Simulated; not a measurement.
System: Al₂Cu, space group Fm-3m (No. 225).

Structure:
```
CELL_PARAMETERS angstrom
-2.02736 2.02736 2.86699
2.02736 -2.02736 2.86699
2.02736 2.02736 -2.86699
ATOMIC_POSITIONS crystal
Al 0.75000 0.25000 0.50000
Al 0.25000 0.75000 0.50000
Cu 0.50000 0.50000 0.00000
```

Displacement pattern for amplitude 1 (x, y, z for each atom, in the order of the cell):
```tsv
atom	x	y	z
Al1	-1.00	0.00	0.00
Al2	1.00	0.00	0.00
Cu3	0.00	0.00	0.00
```

Method: a normal mode of the cell frozen into a crystal at growing amplitude, by plane-wave density functional theory with PAW datasets, free energies less that of the undisturbed cell; scalar-relativistic. Level: r2SCAN, no spin polarisation.

wave cutoff 500 eV; k mesh 16×16×16; occupations Gaussian; smearing width 0.15 eV; k shift (0, 0, 0) (mesh steps); start relaxed.

The points at mode amplitude −0.15, −0.05, 0.1 and 0.2 follow from computed ones by symmetry.

Describe the result: the energy change against mode amplitude. The mode amplitude takes the values −0.200, −0.150, −0.100, −0.050, 0.000, 0.050, 0.100, 0.125, 0.150, 0.175, 0.200 Å.

The energy rises on both sides of the starting structure, which is therefore the lowest of these points. The energy change is 343.2 meV/cell at mode amplitude −0.200 Å and 343.2 meV/cell at 0.200 Å; the lowest computed point is at mode amplitude 0.000 Å (0.0 meV/cell). The harmonic force constant k (E = k x²/2 near the start) is 16.8 eV/Å². The phonon wavenumber is 291 cm⁻¹.

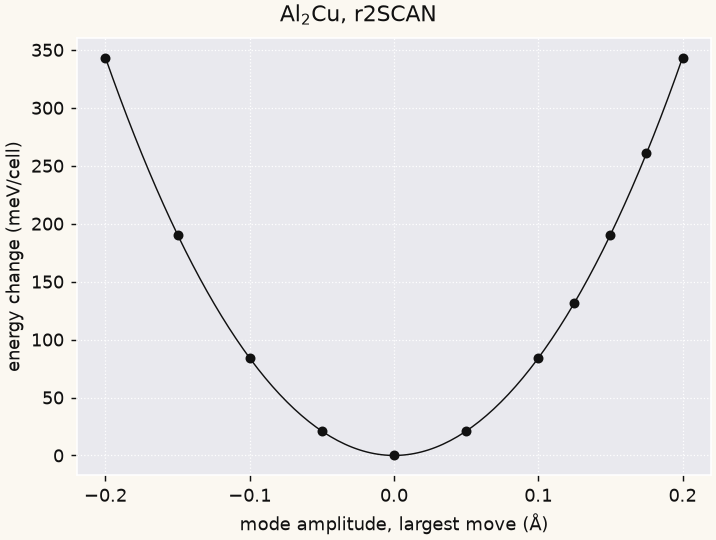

Cost: 7 of the runs behind this (r2SCAN single point; inputs of 3 atoms) needed 30 to 49 s of wall time each (median 45 s), on 1 to 2 threads of Intel Xeon Platinum 8375C (Ice Lake) or Intel Xeon at 2.7 GHz. Launch command of the longest: `dft run input.yaml --threads 2 --pin off --max-ram 5120MiB --backend cpu --events-out ev --progress --plain --runs-dir out`. The hosts were shared, and the program was a development build.
